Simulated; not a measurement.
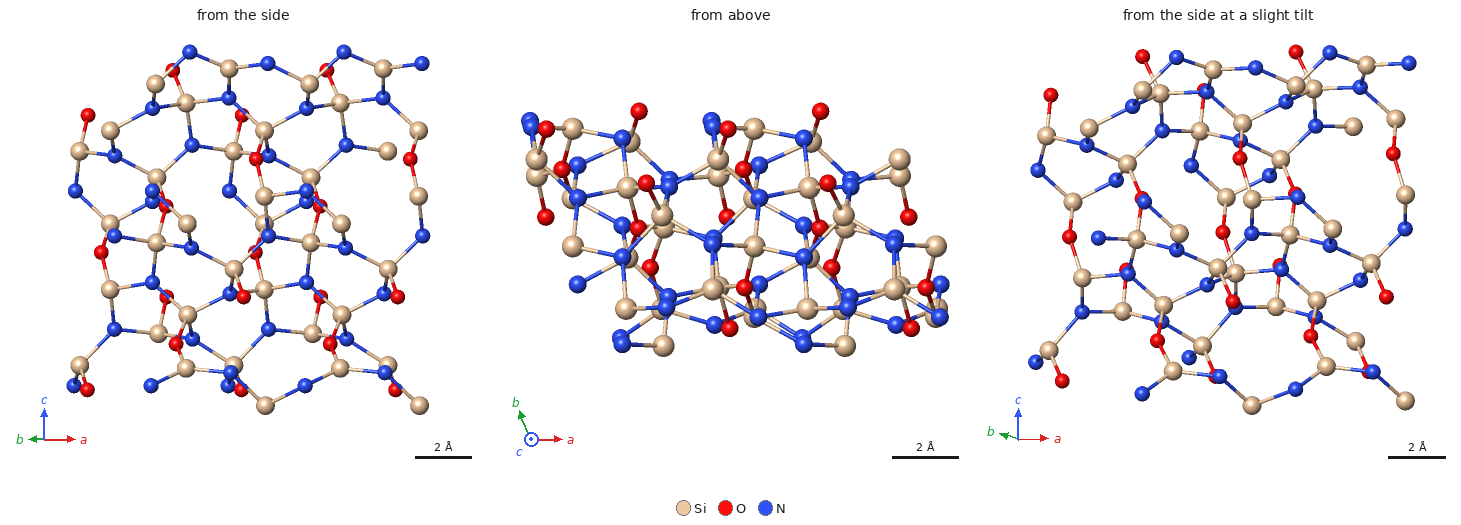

A ball-and-stick picture of a periodic slab, seen from the side, from above and from the side at a slight tilt. The surface normal points up in side views; the vacuum is left out. 2×1 cells are drawn in the plane, with atoms at the edges repeated.

The cell holds 16 Si, 16 N, 8 O. The slab was cut from bulk Si2N2O (Cmc2_1).

What is the slab's thickness, atom centre to atom centre?

Answer. About 13 Å from the lowest to the highest atom.

What facet is shown?

Answer. (2 0 1).

It goes back to a structure as deposited in the Crystallography Open Database, from which, or from its relaxed cell, a slab was cut. The atoms were relaxed in a fixed cell with the program, DFT PBE, scalar-relativistic, plane waves, PAW.

The PBE relaxation behind this (40 atoms in its input) took 28 min (wall time) on 4 threads of AMD EPYC 7R43 (Zen 3), with a peak memory of 4.7 GiB. The host was shared, so the time is rough. The program was a development build.
